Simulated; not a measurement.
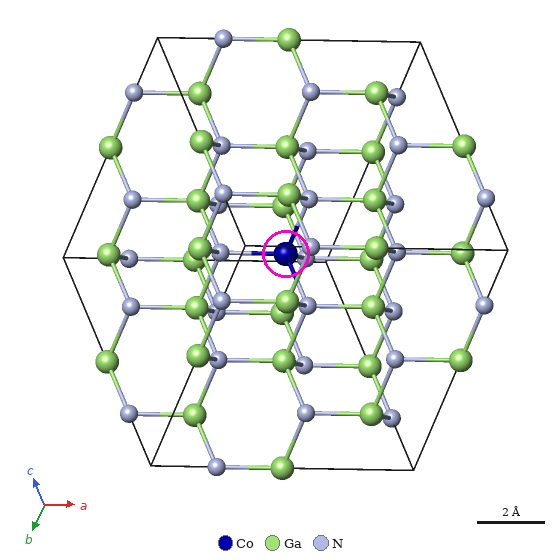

The figure gives a ball-and-stick picture of the atoms, viewed from a general direction. The frame is the supercell; atoms at its boundary are shown with their periodic copies. The host is GaN, in a cell of 32 sites, and the cell is neutral. A ring marks the defect's site.

**What imperfection does the supercell contain?**

Cobalt on a gallium site (a substitutional impurity). It is bonded to four N in a tetrahedral arrangement at about 2.0 Å.

The numbers come from DFT PBE, scalar-relativistic, plane waves, PAW, using a basis cut at 420 eV, k-mesh 2×2×2, Gaussian smearing of 0.01 eV, collinear spins.

**Is there a net moment in the defective cell?**

Yes, a net moment of 4.0 μB per cell in this solution.

The atoms were relaxed in the host's cell with the program, DFT PBE, scalar-relativistic, plane waves, PAW.

Time and hardware: the PBE relaxation behind this (32 atoms in its input) took 2.1 min of wall time on 4 threads of Arm Neoverse V1, with a peak memory of 1.7 GiB. The machine was shared, and the program was a development build.
